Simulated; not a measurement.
A series of calculations on LaAlGe

## 1. Relaxation

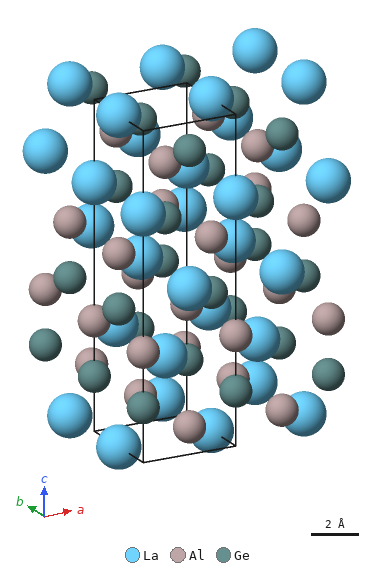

Starting structure of crystalline LaAlGe (built on the LaAlGe-type type). A spheres-only model of the conventional cell (2 times the calculation's cell), repeated 2 × 2 × 1 with one cell outlined, seen slightly off an axis. Lengths and directions refer to the drawn axes.

Case: volume × 1.070.

These are results of an electronic-structure code, DFT PBE, scalar-relativistic, plane waves, PAW, not measurements.

Input file:
```yaml
crystal:
  lattice:
    - [-2.2429770045, 2.2429770045, 7.5545330179]
    - [2.2429770045, -2.2429770045, 7.5545330179]
    - [2.2429770045, 2.2429770045, -7.5545330179]
  atoms:
    - { symbol: La, position: [0.7497079527, 0.7497079527, 0.0] }
    - { symbol: La, position: [0.4997079527, -0.0002920473, 0.5] }
    - { symbol: Al, position: [0.332926762, 0.332926762, 0.0] }
    - { symbol: Al, position: [0.082926762, 0.582926762, 0.5] }
    - { symbol: Ge, position: [0.1656652852, 0.1656652852, 0.0] }
    - { symbol: Ge, position: [0.9156652852, 0.4156652852, 0.5] }
basis:
  ecutwfc: 420
  ecutrho_ratio: 4
kpoints:
  mp_grid: { grid: [10, 10, 10] }
hamiltonian:
  xc: pbe
scf:
  occupations: { method: gaussian, width: 0.05 }
output:
  forces: true
  stress: true
  eigenvalues: true
relax:
  f_tol: 0.01
  max_steps: 40
  cell: { stress_tol: 0.1, fix: [volume] }
```

Run as
```bash
dft run input.yaml --threads 4 --pin off --max-ram 7168MiB --backend cpu --events-out ev --progress --plain --runs-dir out
```

> Predict the outcome.

After 2 accepted moves (3 points after the start) the energy has fallen by 0.3 meV per atom. The largest force component goes from 0.015 to 0.0079 eV/Å. Pressure: −4.04 GPa at the start and −3.93 GPa at the end. The SCF was repeated once at an unchanged geometry on a basis and grid sized afresh for the cell, which shifted the energy by less than 0.05 meV per atom at most. The largest moves relative to the cell, 0.009 Å, are those of La1 and La2. La2 goes along +c. By element the largest moves are La 0.009 Å, Ge 0.007 Å, Al 0.001 Å. The drawn cell changes at constant volume: a = b 4.486 → 4.498 Å (+0.3 %), c 15.109 → 15.027 Å (−0.5 %). Some distances before and after: La1–Ge6 3.364 → 3.346 Å, La1–Ge5 3.417 → 3.428 Å, Al3–Ge5 2.527 → 2.520 Å. The space group stays I4_1md (No. 109).

## 2. Relaxation

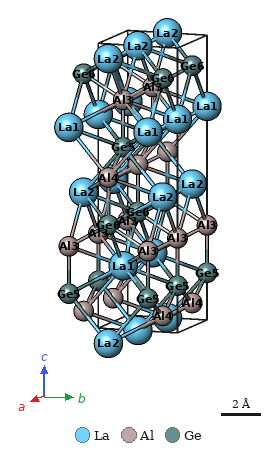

A crystal of LaAlGe (built on the LaAlGe-type type), before the relaxation. Style: ball-and-stick. Shown: the conventional cell (2 times the calculation's cell), repeated 2 × 1 × 1 with one cell outlined, slightly off an axis. Lengths and directions refer to the drawn axes.

These are results of DFT PBE, scalar-relativistic, plane waves, PAW, not measurements.

Input
```yaml
crystal:
  lattice:
    - [-2.1752027107, 2.1752027107, 7.4386314102]
    - [2.1752027107, -2.1752027107, 7.4386314102]
    - [2.1752027107, 2.1752027107, -7.4386314102]
  atoms:
    - { symbol: La, position: [0.75, 0.75, 0.0] }
    - { symbol: La, position: [0.5, 0.0, 0.5] }
    - { symbol: Al, position: [0.3323, 0.3323, 0.0] }
    - { symbol: Al, position: [0.0823, 0.5823, 0.5] }
    - { symbol: Ge, position: [0.166, 0.166, 0.0] }
    - { symbol: Ge, position: [0.916, 0.416, 0.5] }
basis:
  ecutwfc: 420
  ecutrho_ratio: 4
kpoints:
  mp_grid: { grid: [10, 10, 10] }
hamiltonian:
  xc: pbe
scf:
  occupations: { method: gaussian, width: 0.05 }
output:
  forces: true
  stress: true
  eigenvalues: true
relax:
  f_tol: 0.01
  max_steps: 60
  cell: { stress_tol: 0.04 }
```

Run as
```bash
dft run input.yaml --threads 4 --pin off --max-ram 7168MiB --backend cpu --events-out ev --progress --plain --runs-dir out
```

Question: Predict the outcome.

Answer: The largest moves relative to the cell, 0.009 Å, are those of La1, La2, Al3 and Al4. La2 goes along −c. By element the largest moves are La 0.009 Å, Al 0.009 Å. Ge stays in place. The drawn cell changes as follows: a = b 4.350 → 4.374 Å (+0.5 %), c 14.877 → 14.852 Å (−0.2 %); the volume changes by +0.9 %. Among the contacts that change: La1–Al3 3.311 → 3.332 Å, La1–Ge6 3.291 → 3.303 Å, La1–Ge5 3.320 → 3.332 Å, La1–Al4 3.310 → 3.301 Å. The space group stays I4_1md (No. 109). After 2 accepted moves (3 points after the start) the energy has fallen by 5.0 meV per cell of the calculation. Largest force component: 0.08 eV/Å at the start, 0.0026 eV/Å at the end. The pressure goes from 0.60 to 0.00 GPa. The SCF was repeated once at an unchanged geometry on a basis and grid sized afresh for the cell, which shifted the energy by 0.2 meV per cell of the calculation at most. Cost: 53 s on 4 threads of Arm Neoverse V2 (shared host), peak memory 0.72 GiB.

Step by step:

```csv
step,"E − E(0), meV/atom","largest force component, eV/Å","pressure, GPa","volume, Å³/atom",note
0,0.00,0.0795,0.60,23.464,
1,-0.43,0.0846,-0.16,23.747,
2,-0.79,0.0026,0.00,23.680,
3,-0.83,0.0026,0.00,23.680,"same geometry, new basis"
```

## 3. Distortion

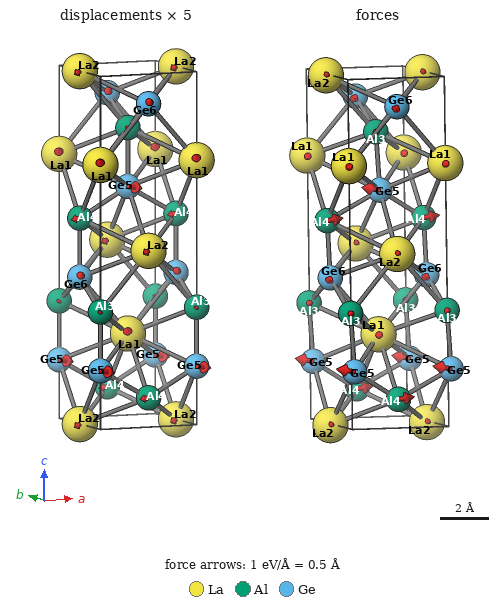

Left: solid LaAlGe (built on the LaAlGe-type type), with red arrows for the displacements applied to it (without the part that the change of the cell carries along). Right: the displaced structure with the computed forces. Besides, the cell is strained by +1.4 % roughly along [3 0 −1], −2.2 % roughly along [3 1 1], none along the third axis (volume −0.8 %). Style: ball-and-stick. Shown: the conventional cell (2 times the calculation's cell), slightly off an axis. Lengths and directions refer to the drawn axes.

These are results of an electronic-structure code, DFT PBE, scalar-relativistic, plane waves, PAW, not measurements. Set-up: plane-wave cutoff 420 eV; k-point mesh 10 × 10 × 10; occupations gaussian; smearing width 0.05 eV; no spin polarisation.

> How do the forces relate to the distortion?

Atoms are displaced by up to 0.17 Å (root mean square over those that move 0.09 Å) relative to the cell: Al4 0.08 Å roughly along [−2 1 0], Ge5 0.17 Å roughly along [3 1 0], La1 0.09 Å roughly along [−2 −3 1]. No relaxation follows. It costs 47.7 meV per atom. Pressure: 0.0 GPa before, 1.6 GPa after. The principal stresses (compression positive) are 3.3 GPa along [2 2 1], 1.4 GPa roughly along [3 0 −1], 0.1 GPa roughly along [−1 3 0]. The largest force is 1.8 eV/Å, on Ge5, roughly along −a. The forces mostly point back along the displacements (cosine −0.88). Some distances before and after: Ge–La 3.332 → 3.119 to 3.583 Å, Al–Ge 2.511 → 2.343 to 2.668 Å, Al–La 3.301 → 3.212 to 3.421 Å, Al–Ge 2.478 → 2.407 to 2.484 Å. The space group (tolerance 0.01 Å) goes from I4_1md (No. 109) to P1 (No. 1).
